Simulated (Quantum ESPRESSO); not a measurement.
```
CELL_PARAMETERS angstrom
5.11500 0.00000 0.00000
0.00000 5.11500 0.00000
0.00000 0.00000 5.11500
ATOMIC_POSITIONS crystal
Hf 0.00000 0.00000 0.00000
Hf 0.50000 0.50000 0.00000
Hf 0.50000 0.00000 0.50000
Hf 0.00000 0.50000 0.50000
O 0.75000 0.25000 0.25000
O 0.25000 0.75000 0.25000
O 0.25000 0.25000 0.75000
O 0.75000 0.75000 0.75000
O 0.25000 0.25000 0.25000
O 0.75000 0.75000 0.25000
O 0.75000 0.25000 0.75000
O 0.25000 0.75000 0.75000
```

Space group Fm-3m; computed pressure about −12 GPa in this cell.

Level of theory: Kohn-Sham DFT of a periodic cell, PBEsol, GBRV 1.5 PBEsol (Quantum ESPRESSO).

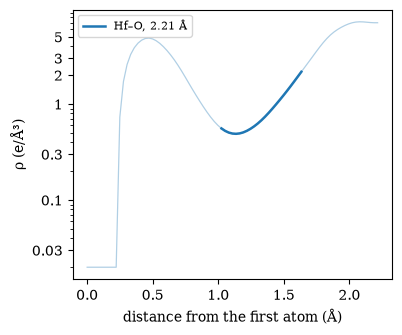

HfO₂. Valence pseudo-density along straight lines between neighbouring atoms. Thin, pale parts lie inside the atomic spheres.

Core electrons are replaced by pseudopotentials, and the valence fields are smoothed inside the atomic spheres.

What can be read from the curves?

Answer. Hf–O (2.21 Å): ρ at the midpoint is about 0.49 e/Å³.

The PBEsol single point behind this (3 atoms in its input) took 19 s of wall time on 2 MPI ranks of Intel Xeon Platinum 8259CL (Skylake/Cascade Lake). The host was shared with other jobs, which can slow a run. Quantum ESPRESSO was version 7.5.
